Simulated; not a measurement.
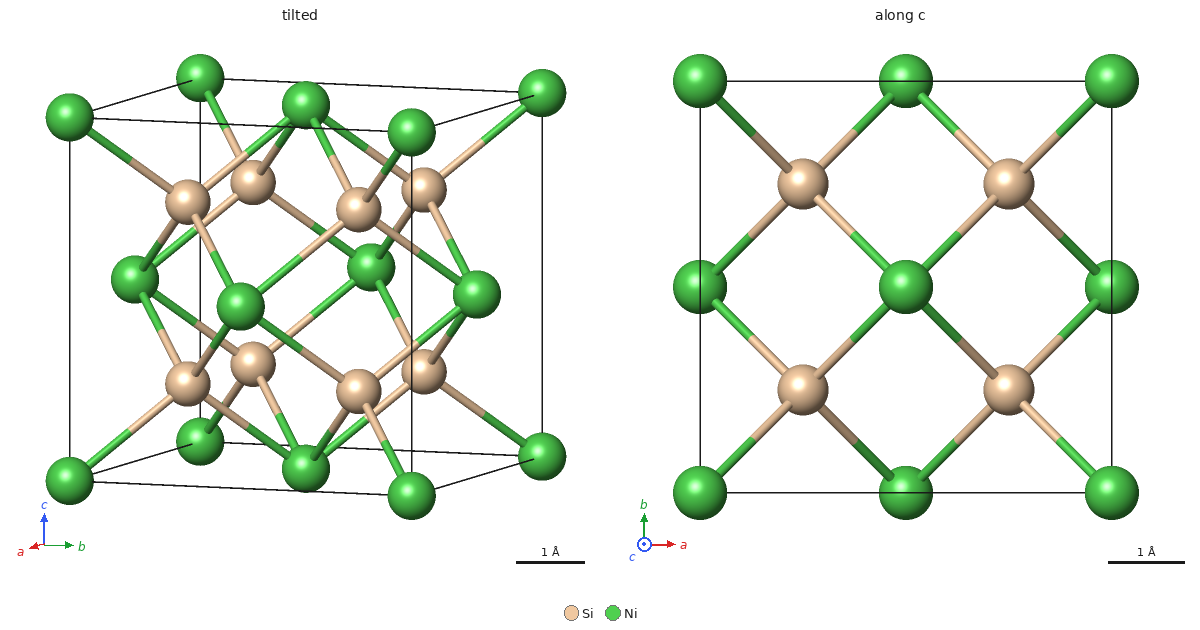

An orthographic ball-and-stick view of the structure, slightly off an axis and along the c axis. The conventional unit cell is drawn as a box.

Si2Ni, space group Fm-3m (No. 225), a = 5.44 Å, b = 5.44 Å, c = 5.44 Å, α = 90.00°, β = 90.00°, γ = 90.00°.

Theory: DFT LDA, scalar-relativistic, plane waves, PAW. Numerical settings: plane waves up to 420 eV, k-points about 0.17 Å⁻¹ apart, Gaussian smearing of 0.05 eV, collinear spins.

**What does the calculation say: metal or gapped?**

No gap: in this calculation bands cross the Fermi level.

**What is the pressure at this volume?**

The computed pressure is -7.8 GPa (stretched: it would shrink).

The initial geometry was a structure as deposited in the Crystallography Open Database. Earlier steps of the study, as a rule a relaxation of our own, may have changed the cell and positions, so they can lie some per cent off the listed ones. The program was used for an electronic-structure calculation on it.

At this level of theory the run's own cell isn't at rest (stretched, at -8 GPa), so its distances can differ from those at equilibrium, the more so the softer the solid.

Cost: the LDA single point behind this (3 atoms in its input) took 1.7 s of wall time on 4 threads of Arm Neoverse V2, with a peak memory of 0.38 GiB. The command was `dft run input.yaml --threads 4 --pin off --max-ram 7168MiB --backend cpu --events-out ev --progress --plain --runs-dir out`. The host was shared, so the time is rough. The program was a development build.
